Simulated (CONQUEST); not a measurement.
**NaI: 7 runs along one coordinate**

System: NaI (Fm-3m, 4 atoms in the cell).
Method: Kohn-Sham DFT of a periodic cell, PBEsol, PseudoDojo NC PBEsol, no spin polarisation (CONQUEST 1.3).

The 7 runs differ only in the geometry, by an even scaling of the cell at fixed fractional positions. The structure derives from an entry of the Crystallography Open Database.

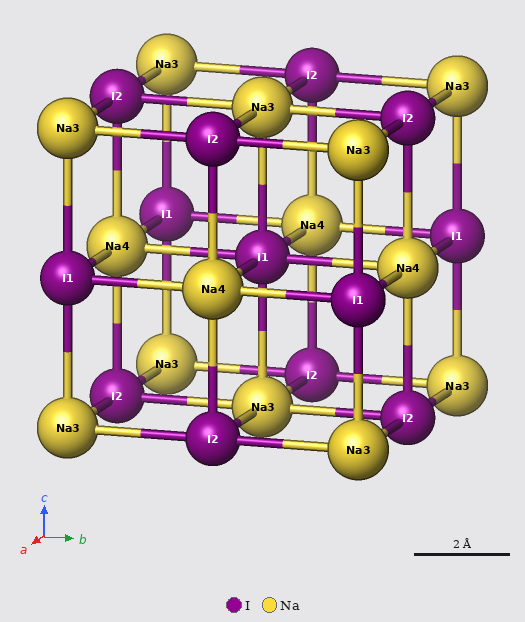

Figure 1. The structure of run 4 (ball-and-stick view of the cell 2 times as large as that of the calculation, set on its symmetry axes, seen slightly off an axis; atoms are numbered from 1 in the order of the input).

## Input of run 4
```
IO.Title NaI
IO.Coordinates coords.dat
IO.FractionalAtomicCoords T
IO.Iprint 2
IO.Iprint_init 1
General.NumberOfSpecies 2
General.PseudopotentialType hamann
AtomMove.TypeOfRun static
AtomMove.FullStress T
Grid.PointsAlongX 48
Grid.PointsAlongY 48
Grid.PointsAlongZ 64
DM.SolutionMethod diagon
Diag.MPMesh T
Diag.GammaCentred T
Diag.MPMeshX 6
Diag.MPMeshY 6
Diag.MPMeshZ 4
Diag.kT 0.00183747
minE.SCTolerance 1e-6
SC.MaxIters 100
IO.AtomChargeOutput T
%block ChemicalSpeciesLabel
1 126.900 I
2 22.990 Na
%endblock
```

Command:
```bash
OMP_NUM_THREADS=1 Conquest
```

Lattice vectors (Å) and fractional positions of run 4:
```
   4.576961    0.000000    0.000000
   0.000000    4.576961    0.000000
   0.000000    0.000000    6.472800
I   0.000000  0.000000  0.500000
I   0.500000  0.500000  0.000000
Na  0.000000  0.000000  0.000000
Na  0.500000  0.500000  0.500000
```

Run 5 has the same physical settings and fractional positions; its lattice vectors (Å) are:
```
   4.607273    0.000000    0.000000
   0.000000    4.607273    0.000000
   0.000000    0.000000    6.515667
```

## Results, with one run withheld

| run | volume per atom (Å³) | free energy per atom, from the lowest run given (meV) | pressure (GPa) | gap on the mesh (eV) |
| --- | --- | --- | --- | --- |
| 1 | 31.865 | 1.96 | 0.62 | 3.82 |
| 2 | 32.543 | 0.11 | 0.23 | 3.75 |
| 3 | 33.221 | 0.00 | −0.16 | 3.68 |
| 4 | 33.899 | 1.46 | −0.50 | 3.62 |
| 5 | 34.577 | ? | ? | ? |
| 6 | 35.255 | 7.87 | −1.03 | 3.50 |
| 7 | 35.933 | 12.72 | −1.25 | 3.45 |

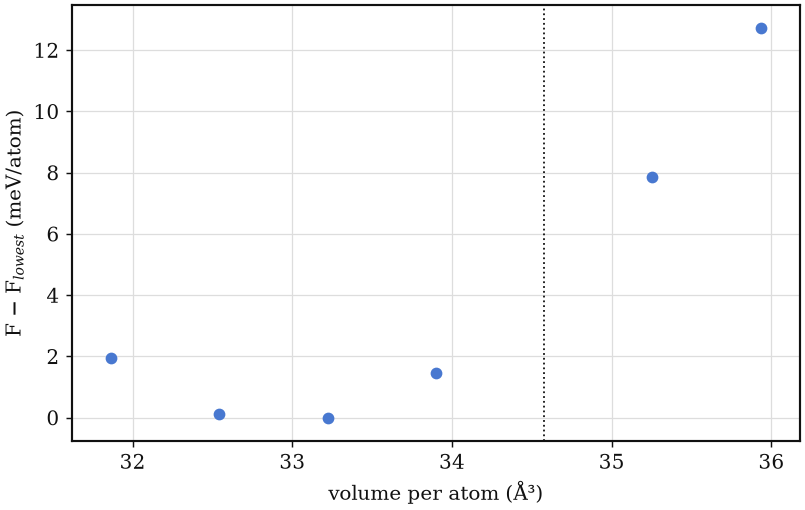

Figure 2. Free energy per atom of the runs given; the dotted line marks run 5.

Estimate the energy of run 5 from the others.

A cubic polynomial in V^(−2/3) (the Birch–Murnaghan form), fitted to the 6 runs given, misses them by at most 0.05 meV per atom. With x = V^(−2/3) − 0.09578 Å⁻², it reads F = 0.94887 − 1363.7 x + 4.2508e+05 x² + 4.0095e+06 x³ (meV per atom). At run 5 it gives 4.10 meV per atom, and the run itself gives 4.07. The slope of the fit gives a pressure −dF/dV of −0.77 GPa there, and the run prints −0.76 GPa. The fit has its minimum at 32.923 Å³ per atom, where V d²F/dV² gives 18.2 GPa: the bulk modulus at this level, since symmetry fixes the shape and the positions. The gap on the mesh goes, without turning, from 3.82 eV in run 1 to 3.45 eV in run 7; run 5 has 3.56 eV. These are gaps of this functional on this mesh, which can miss the band edges; they aren't the measured gap.

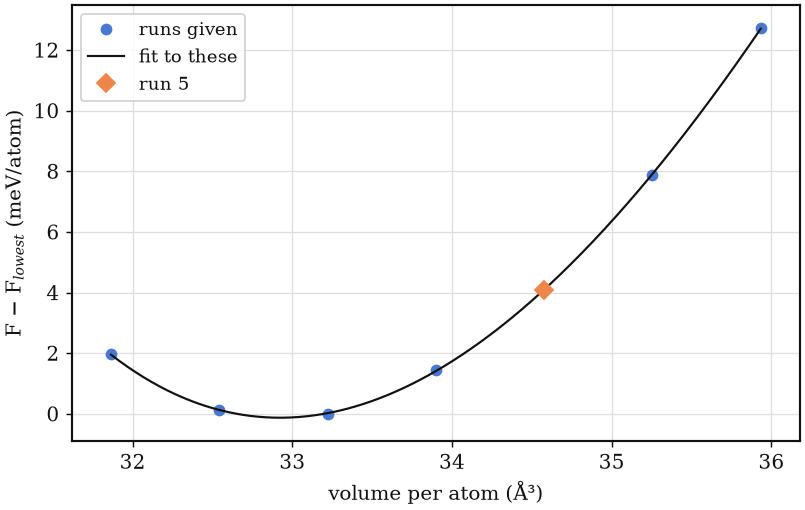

Figure 3. The fit and the withheld run.

## Some lines of the output (run 5)
```
[...]
      Using Fermi-Dirac smearing
          DFT Total Energy                 :      -117.321030347460990 Ha
          DFT Total Energy                 :      -117.323300692038430 Ha
          DFT Total Energy                 :      -117.323432706568070 Ha
          DFT Total Energy                 :      -117.323437389944615 Ha
          DFT Total Energy                 :      -117.323437521680404 Ha
      |* DFT total energy        =      -117.323437521680404 Ha
    force: Average pressure:     -0.75679998 GPa
```

Notes: With a small basis of atomic orbitals these values can differ much from converged plane-wave results.

Cost: 7 timed runs behind this (PBEsol equation of state) needed 35 to 40 s of wall time each (median 36 s), on one thread of Intel Xeon Platinum 8488C (Sapphire Rapids). The hosts were shared with other jobs, which can slow a run.
